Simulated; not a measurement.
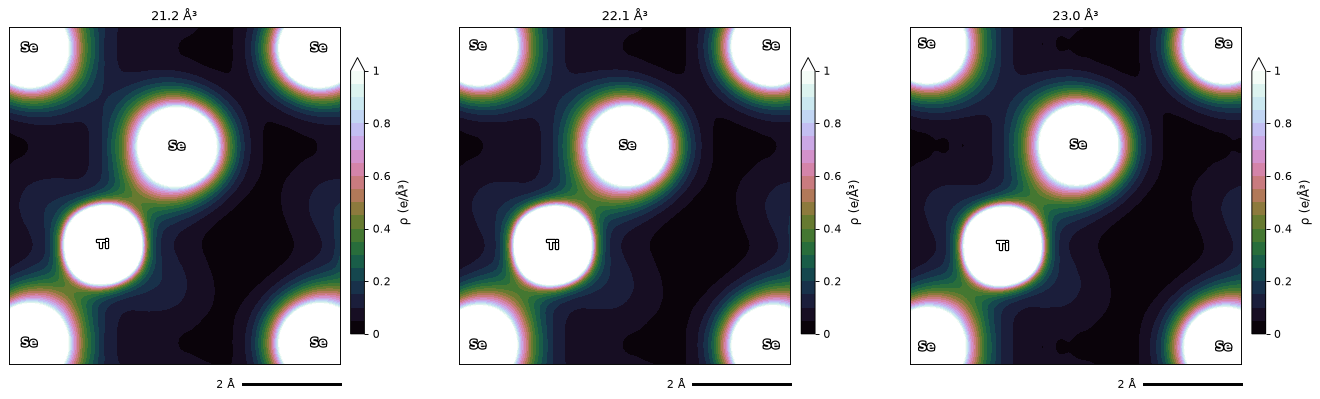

TiSe$_{2}$. The valence electron density of cells scaled evenly to different volumes (given per atom above each panel), on the (110) plane of each (indices in the axes of the cell below), at one length scale and on one colour scale.

Level of theory: Kohn-Sham DFT of a periodic cell, rPW86-PBE, built-in PAW.

Core electrons are frozen (PAW), and the valence fields are smoothed inside the atomic spheres.

The largest cell:

```
Se Ti
1.0
     3.60535    0.00000    0.00000
    -1.80268    3.12233    0.00000
     0.00000    0.00000    6.12176
Se Ti
2 1
Cartesian
  1.8027 1.0408 4.5595
  0.0000 2.0816 1.5623
  0.0000 0.0000 0.0000
```

| volume (Å³/atom) | Ti–Se contact in the plane (Å) | ρ at its midpoint (e/Å³) | pressure (GPa) | 
| --- | --- | --- | --- |
| 21.24 | 2.535 | 0.433 | 7.3 | 
| 21.67 | 2.553 | ? | ? | 
| 22.10 | 2.569 | 0.412 | 3.5 | 
| 22.97 | 2.603 | 0.393 | 0.4 | 

### What values belong in the row with question marks?

Over the known rows ln ρ falls by 1.43 per Å of Ti–Se distance (a least-squares line), which gives 0.422 e/Å³ at 2.553 Å; the calculation gives 0.422 e/Å³. For the pressure, a straight line in volume between the neighbouring rows gives 5.4 GPa; the calculation gives 5.3.

Timing: 4 timed runs behind this (rPW86-PBE single point; inputs of 3 atoms) took 1.9 to 3 s of wall time each, on 2 threads of Intel Xeon 6975P-C (Granite Rapids). Launch command: `dft run input.yaml --threads 2 --pin off --max-ram 5120MiB --backend cpu --events-out ev --progress --plain --runs-dir out`. The hosts were shared with other jobs. The program was a development build.
